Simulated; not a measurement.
# TlCrS2 (R3m): energies of spin spirals

Aim: the energy of flat spin spirals in TlCrS2 (R3m) at several wave vectors, without spin–orbit coupling.

Computed with an electronic-structure code (DFT PBE, scalar-relativistic, plane waves, PAW, unless a step's input says otherwise).

6 further runs of the same task are left out: 4 that didn't finish, 2 set aside as unsound or not needed.

## 1. The starting structure

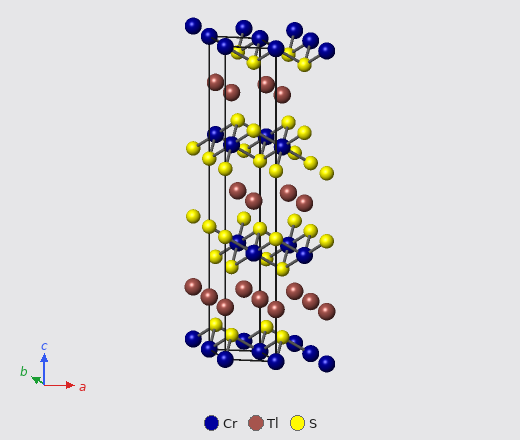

Start, viewed slightly off an axis; chromium blue, thallium brown, sulfur yellow. 2×2×1 cells are drawn. Atoms on the faces are drawn again on the opposite ones. The cell drawn here is the conventional one.

As a file:

```xyz
4
Lattice="1.7716 1.0229 7.2849 -1.7716 1.0229 7.2849 0.0000 -2.0457 7.2849" Properties=species:S:1:pos:R:3 pbc="T T T"
Cr    0.0000    0.0000    0.0050
Tl    0.0000    0.0000   18.2165
S     0.0000    0.0000   13.2975
S     0.0000    0.0000    8.5474
```

Origin of the cell: volume kept, shape and atoms relaxed. An earlier run on this cell at PBE gave 3.60 GPa at 19.802 Å³/atom (12×12×12 mesh), metallic, moments in the atoms' spheres Cr 2.67 μB. The cell is compressed at this level.

## 2. Flat spin spiral, q = 0 Γ

File input.yaml:

```yaml
crystal:
  lattice:
    - [1.771635818, 1.0228544164, 7.2849442173]
    - [-1.771635818, 1.0228544164, 7.2849442173]
    - [0.0, -2.0457088328, 7.2849442173]
  atoms:
    - { symbol: Cr, position: [0.0002303452, 0.0002303452, 0.0002303452], spin: 2.94, spin_axis: [1.0, 0.0, 0.0] }
    - { symbol: Tl, position: [0.8335209385, 0.8335209385, 0.8335209385] }
    - { symbol: S, position: [0.6084476822, 0.6084476822, 0.6084476822] }
    - { symbol: S, position: [0.391101034, 0.391101034, 0.391101034] }
basis:
  ecutwfc: 420
  ecutrho_ratio: 4
kpoints:
  mp_grid: { grid: [12, 12, 12] }
hamiltonian:
  xc: pbe
scf:
  occupations: { method: gaussian, width: 0.05 }
output:
  forces: true
  stress: false
  eigenvalues: true
  populations: true
magnetization:
  noncollinear: true
  spin_orbit: false
  spin_spiral: { q: [0, 0, 0] }
```

On the command line:

```bash
$ dft run input.yaml --threads 4 --pin off --max-ram 9216MiB --backend cpu --events-out ev --progress --plain --runs-dir out
```

The program printed (excerpt; [...] marks lines left out):

```text
Warning: RAYON_NUM_THREADS=4 ignored (pool sized by the plan → 4); use --threads N
[...]
Pseudopotentials: kind: paw
Pseudopotential: Cr, paw, valence charge 14, recommended cutoff 420 eV (normal), Cr.paw
Pseudopotential: Tl, paw, valence charge 13, recommended cutoff 420 eV (normal), Tl.paw
Pseudopotential: S, paw, valence charge 6, recommended cutoff 420 eV (normal), S.paw
Functional definition: PBE
[...]
Crystal: 4 atoms, lattice volume = 79.207 Å³
Basis set: ecut = 420 eV, 1525 PW (Γ), FFT grids on a1−a3, a2−a3, a3, exchange–correlation on 54×54×108 points (8 copies of the dense FFT grid, shifted against one another)
Bands: 48, of which v1, the nominal top of the filled ones, is band 39 counted from 1 (38 counted from 0)
Symmetry: 6 space group operations
k-points: 189 of 1728
Spin spiral: q = (0, 0, 0) of the reciprocal vectors; moments are told in the frame that turns with it, a site's in that at the site
[...]
Starting moments: Σ|m| = 2.94 μB on 1 of 4 sites
[...]
SCF iter   1: F=—  HF=-16629.028772 eV  |F-HF|=—  |Δ(HF+E_count)|=         —  Δρ=1.10e-1  dr2=1.71e1  dr2_m=1.28e0  ethr=3.10e-3  |M|=2.11e0 ∫|m|=2.39e0 μB  |m|>n=0.0e0 m-floor=0.0e0 τ_xc=1.2e-14 mc-row=0.0e0  β_m=0.30  ⟨swp⟩=6.1  Hψ=32338  notcnv=0
[...]
spin=Noncollinear: Kerker preconditioning applied to the charge; magnetization (m_x, m_y, m_z) channels mix plain (no charge-response kernel on spin).
[...]
spin-set hold released at iteration 4 (site moments contracting): the magnetisation degrees of freedom join the quasi-Newton model from the next iteration; the mixer history was flushed
[...]
SCF iter  13: F=-16628.302966 eV  HF=-16628.302966 eV  |F-HF|=2.19e-9  |Δ(HF+E_count)|=   2.35e-9  Δρ=1.29e-6  dr2=3.36e-9  dr2_m=2.21e-11  ethr=1.09e-10  |M|=3.00e0 ∫|m|=3.27e0 μB  |m|>n=0.0e0 m-floor=0.0e0 τ_xc=6.6e-10 mc-row=0.0e0  ⟨swp⟩=2.0  Hψ=25730  notcnv=0
[...]
SCF converged after 13 iterations
an eigenvalue changed by more than its tolerance at an iteration that met the thresholds in force, so the SCF went on 1 time: the last check found none over its tolerance
Magnetization: |M| = 2.9965 μB,  M = (+2.9965, -0.0000, +0.0000) μB
Absolute magnetization: 3.2718 μB (∫|m|, with the PAW one-centre terms)
  site 0: m = (+2.6684, -0.0000, +0.0000) μB, |m| = 2.6684 μB  (R = 0.99 Å)
  site 1: m = (+0.0119, -0.0000, +0.0000) μB, |m| = 0.0119 μB  (R = 1.29 Å)
  site 2: m = (-0.0434, +0.0000, +0.0000) μB, |m| = 0.0434 μB  (R = 0.99 Å)
  site 3: m = (-0.0364, +0.0000, +0.0000) μB, |m| = 0.0364 μB  (R = 0.99 Å)
Free energy (F): -16628.302966 eV
[...]
E sigma→0 (E₀):  -16628.302751 eV
Entropy (-TS):   -0.000430 eV (-0.107 meV/atom)
Fermi energy:    10.020644 eV
[...]
--- Forces (eV/Å), atoms counted from 1 ---
  atom   1  Cr     0.00000000     0.00000000     0.00902240
  atom   2  Tl     0.00000000     0.00000000     0.00094052
  atom   3  S      0.00000000     0.00000000    -0.00291947
  atom   4  S     -0.00000000    -0.00000000    -0.00705307
[...]
--- Band table (eV; the first three rows and the last of 189) ---
[...]
--- Löwdin populations: 4 sites ---
  site symbol       q [e]
     0     Cr     13.3015
     1     Tl     12.8227
     2      S      6.3489
     3      S      6.3520
  spilling = 0.004484 (of n_electrons = 39.000000)
```

It took 79 s on 4 threads of Arm Neoverse V2, shared host; peak memory 1.3 GiB.

This gives: no gap, moments in the atoms' spheres Cr 2.67 μB.

## 3. Flat spin spiral, q = 1 T

input.yaml, as its differences from that of step 2:

```diff
@@ -27,2 +27,2 @@
   spin_orbit: false
-  spin_spiral: { q: [0, 0, 0] }
+  spin_spiral: { q: [-0.5, -0.5, -0.5] }
```

On the command line:

```bash
$ dft run input.yaml --threads 4 --pin off --max-ram 9216MiB --backend cpu --events-out ev --progress --plain --runs-dir out
```

The program printed (excerpt; [...] marks lines left out):

```text
Warning: RAYON_NUM_THREADS=4 ignored (pool sized by the plan → 4); use --threads N
[...]
[... 5 set-up lines as earlier in the session ...]
[...]
Crystal: 4 atoms, lattice volume = 79.207 Å³
Basis set: ecut = 420 eV, 1525 PW (Γ), FFT grids on a1−a3, a2−a3, a3, exchange–correlation on 54×54×108 points (8 copies of the dense FFT grid, shifted against one another)
Bands: 48, of which v1, the nominal top of the filled ones, is band 39 counted from 1 (38 counted from 0)
[... 1 set-up line as earlier in the session ...]
k-points: 189 of 1728
[...]
Absolute magnetization: 3.2481 μB (∫|m|, with the PAW one-centre terms)
  site 0: m = (+2.6611, -0.0001, +0.0000) μB, |m| = 2.6611 μB  (R = 0.99 Å)
  site 1: m = (-0.0000, -0.0082, +0.0000) μB, |m| = 0.0082 μB  (R = 1.29 Å)
  site 2: m = (-0.0330, +0.0203, +0.0000) μB, |m| = 0.0388 μB  (R = 0.99 Å)
  site 3: m = (-0.0336, -0.0203, +0.0000) μB, |m| = 0.0392 μB  (R = 0.99 Å)
Free energy (F): -16628.301036 eV
[...]
E sigma→0 (E₀):  -16628.301023 eV
Entropy (-TS):   -0.000026 eV (-0.007 meV/atom)
Fermi energy:    10.027118 eV
[...]
--- Forces (eV/Å), atoms counted from 1 ---
  atom   1  Cr     0.00000000     0.00000000     0.01437234
  atom   2  Tl     0.00000000     0.00000000     0.00665220
  atom   3  S      0.00000000     0.00000000     0.00490347
  atom   4  S     -0.00000000    -0.00000000    -0.02594345
[...]
--- Band table (eV; the first three rows and the last of 189) ---
[...]
--- Löwdin populations: 4 sites ---
  site symbol       q [e]
     0     Cr     13.3018
     1     Tl     12.8214
     2      S      6.3492
     3      S      6.3526
  spilling = 0.004488 (of n_electrons = 39.000000)
```

Wall time 72 s (4 threads of Arm Neoverse V2, shared host); peak memory 1.4 GiB.

In short: mesh gap 0.11 eV, moments in the atoms' spheres Cr 2.66 μB.

## 4. Flat spin spiral, q = 0.5 T

input.yaml, as its differences from that of step 3:

```diff
@@ -27,2 +27,2 @@
   spin_orbit: false
-  spin_spiral: { q: [-0.5, -0.5, -0.5] }
+  spin_spiral: { q: [-0.25, -0.25, -0.25] }
```

On the command line:

```bash
$ dft run input.yaml --threads 4 --pin off --max-ram 9216MiB --backend cpu --events-out ev --progress --plain --runs-dir out
```

The program printed (excerpt; [...] marks lines left out):

```text
Warning: RAYON_NUM_THREADS=4 ignored (pool sized by the plan → 4); use --threads N
[...]
[... 5 set-up lines as earlier in the session ...]
[...]
Crystal: 4 atoms, lattice volume = 79.207 Å³
Basis set: ecut = 420 eV, 1525 PW (Γ), FFT grids on a1−a3, a2−a3, a3, exchange–correlation on 54×54×108 points (8 copies of the dense FFT grid, shifted against one another)
Bands: 48, of which v1, the nominal top of the filled ones, is band 39 counted from 1 (38 counted from 0)
[... 1 set-up line as earlier in the session ...]
k-points: 189 of 1728
[...]
Absolute magnetization: 3.2612 μB (∫|m|, with the PAW one-centre terms)
  site 0: m = (+2.6649, -0.0001, +0.0000) μB, |m| = 2.6649 μB  (R = 0.99 Å)
  site 1: m = (+0.0082, -0.0056, +0.0000) μB, |m| = 0.0099 μB  (R = 1.29 Å)
  site 2: m = (-0.0398, +0.0093, +0.0000) μB, |m| = 0.0408 μB  (R = 0.99 Å)
  site 3: m = (-0.0357, -0.0117, +0.0000) μB, |m| = 0.0376 μB  (R = 0.99 Å)
Free energy (F): -16628.301918 eV
[...]
E sigma→0 (E₀):  -16628.301827 eV
Entropy (-TS):   -0.000182 eV (-0.045 meV/atom)
Fermi energy:    10.014901 eV
[...]
--- Forces (eV/Å), atoms counted from 1 ---
  atom   1  Cr    -0.00000000     0.00000000     0.01176859
  atom   2  Tl     0.00000000     0.00000000     0.00371431
  atom   3  S      0.00000000     0.00000000     0.00077463
  atom   4  S     -0.00000000    -0.00000000    -0.01626686
[...]
--- Band table (eV; the first three rows and the last of 189) ---
[...]
--- Löwdin populations: 4 sites ---
  site symbol       q [e]
     0     Cr     13.3016
     1     Tl     12.8217
     2      S      6.3492
     3      S      6.3524
  spilling = 0.004486 (of n_electrons = 39.000000)
```

Run time: 81 s. Hardware: 4 threads of Arm Neoverse V2, shared host; peak memory 1.4 GiB.

In short: gap on the mesh 0.06 eV, moments in the atoms' spheres Cr 2.66 μB.

## 5. Flat spin spiral, q = 0.25 T

input.yaml, as its differences from that of step 4:

```diff
@@ -27,2 +27,2 @@
   spin_orbit: false
-  spin_spiral: { q: [-0.25, -0.25, -0.25] }
+  spin_spiral: { q: [-0.125, -0.125, -0.125] }
```

On the command line:

```bash
$ dft run input.yaml --threads 4 --pin off --max-ram 9216MiB --backend cpu --events-out ev --progress --plain --runs-dir out
```

The program printed (excerpt; [...] marks lines left out):

```text
Warning: RAYON_NUM_THREADS=4 ignored (pool sized by the plan → 4); use --threads N
[...]
[... 5 set-up lines as earlier in the session ...]
[...]
Crystal: 4 atoms, lattice volume = 79.207 Å³
Basis set: ecut = 420 eV, 1525 PW (Γ), FFT grids on a1−a3, a2−a3, a3, exchange–correlation on 54×54×108 points (8 copies of the dense FFT grid, shifted against one another)
Bands: 48, of which v1, the nominal top of the filled ones, is band 39 counted from 1 (38 counted from 0)
[... 1 set-up line as earlier in the session ...]
k-points: 189 of 1728
[...]
Absolute magnetization: 3.2687 μB (∫|m|, with the PAW one-centre terms)
  site 0: m = (+2.6674, -0.0001, +0.0000) μB, |m| = 2.6674 μB  (R = 0.99 Å)
  site 1: m = (+0.0109, -0.0028, +0.0000) μB, |m| = 0.0113 μB  (R = 1.29 Å)
  site 2: m = (-0.0424, +0.0045, +0.0000) μB, |m| = 0.0426 μB  (R = 0.99 Å)
  site 3: m = (-0.0361, -0.0061, +0.0000) μB, |m| = 0.0366 μB  (R = 0.99 Å)
Free energy (F): -16628.302635 eV
[...]
E sigma→0 (E₀):  -16628.302453 eV
Entropy (-TS):   -0.000364 eV (-0.091 meV/atom)
Fermi energy:    10.018686 eV
[...]
--- Forces (eV/Å), atoms counted from 1 ---
  atom   1  Cr    -0.00000000     0.00000000     0.00971424
  atom   2  Tl     0.00000000     0.00000000     0.00161582
  atom   3  S      0.00000000     0.00000000    -0.00157253
  atom   4  S     -0.00000000    -0.00000000    -0.00976675
[...]
--- Band table (eV; the first three rows and the last of 189) ---
[...]
--- Löwdin populations: 4 sites ---
  site symbol       q [e]
     0     Cr     13.3015
     1     Tl     12.8223
     2      S      6.3490
     3      S      6.3522
  spilling = 0.004485 (of n_electrons = 39.000000)
```

Wall time 65 s (4 threads of Arm Neoverse V2, shared host); peak memory 1.4 GiB.

This gives: a metal on this mesh, moments in the atoms' spheres Cr 2.67 μB.

## 6. Flat spin spiral, q = 0.75 T

input.yaml, as its differences from that of step 5:

```diff
@@ -27,2 +27,2 @@
   spin_orbit: false
-  spin_spiral: { q: [-0.125, -0.125, -0.125] }
+  spin_spiral: { q: [-0.375, -0.375, -0.375] }
```

On the command line:

```bash
$ dft run input.yaml --threads 4 --pin off --max-ram 9216MiB --backend cpu --events-out ev --progress --plain --runs-dir out
```

The program printed (excerpt; [...] marks lines left out):

```text
Warning: RAYON_NUM_THREADS=4 ignored (pool sized by the plan → 4); use --threads N
[...]
[... 5 set-up lines as earlier in the session ...]
[...]
Crystal: 4 atoms, lattice volume = 79.207 Å³
Basis set: ecut = 420 eV, 1525 PW (Γ), FFT grids on a1−a3, a2−a3, a3, exchange–correlation on 54×54×108 points (8 copies of the dense FFT grid, shifted against one another)
Bands: 48, of which v1, the nominal top of the filled ones, is band 39 counted from 1 (38 counted from 0)
[... 1 set-up line as earlier in the session ...]
k-points: 189 of 1728
[...]
Absolute magnetization: 3.2527 μB (∫|m|, with the PAW one-centre terms)
  site 0: m = (+2.6622, -0.0001, +0.0000) μB, |m| = 2.6622 μB  (R = 0.99 Å)
  site 1: m = (+0.0043, -0.0075, +0.0000) μB, |m| = 0.0087 μB  (R = 1.29 Å)
  site 2: m = (-0.0365, +0.0146, +0.0000) μB, |m| = 0.0394 μB  (R = 0.99 Å)
  site 3: m = (-0.0351, -0.0165, +0.0000) μB, |m| = 0.0387 μB  (R = 0.99 Å)
Free energy (F): -16628.301284 eV
[...]
E sigma→0 (E₀):  -16628.301262 eV
Entropy (-TS):   -0.000044 eV (-0.011 meV/atom)
Fermi energy:    10.017260 eV
[...]
--- Forces (eV/Å), atoms counted from 1 ---
  atom   1  Cr     0.00000000     0.00000000     0.01371521
  atom   2  Tl     0.00000000     0.00000000     0.00583356
  atom   3  S      0.00000000     0.00000000     0.00346446
  atom   4  S     -0.00000000    -0.00000000    -0.02302806
[...]
--- Band table (eV; the first three rows and the last of 189) ---
[...]
--- Löwdin populations: 4 sites ---
  site symbol       q [e]
     0     Cr     13.3017
     1     Tl     12.8214
     2      S      6.3492
     3      S      6.3526
  spilling = 0.004488 (of n_electrons = 39.000000)
```

Run time: 68 s. Hardware: 4 threads of Arm Neoverse V2, shared host; peak memory 1.4 GiB.

In short: gap on the mesh 0.11 eV, moments in the atoms' spheres Cr 2.66 μB.

## 7. All runs side by side

Energies count from the first row and have the smearing extrapolated to zero.

| wave vector | energy (meV/cell) | largest spin moment (μB) | gap on the mesh (eV) | time |
| --- | --- | --- | --- | --- |
| Γ | 0.0 | 2.67 | under the smearing | 79 s |
| T | 1.7 | 2.66 | 0.11 | 72 s |
| 0.5 of the way to T | 0.9 | 2.66 | 0.06 | 81 s |
| 0.25 of the way to T | 0.3 | 2.67 | under the smearing | 65 s |
| 0.75 of the way to T | 1.5 | 2.66 | 0.11 | 68 s |

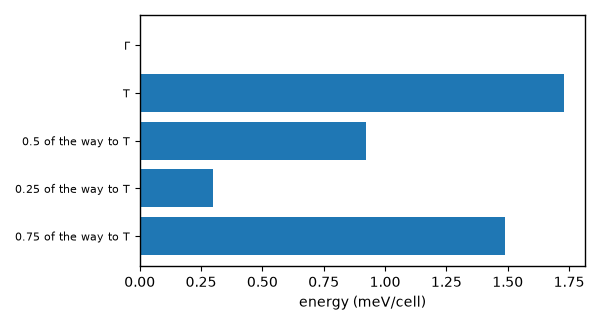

Energy of each run from the first.

The lowest is «Γ», 0.3 meV/cell under the next and 1.7 under the highest. The ferromagnet is stable against the spirals tried. Spin–orbit coupling is left out, though the cell holds Tl; in elements this heavy it can shift levels and gaps by tenths of an eV. No dispersion term is included, so distances between weakly bound layers or units are the least certain numbers.
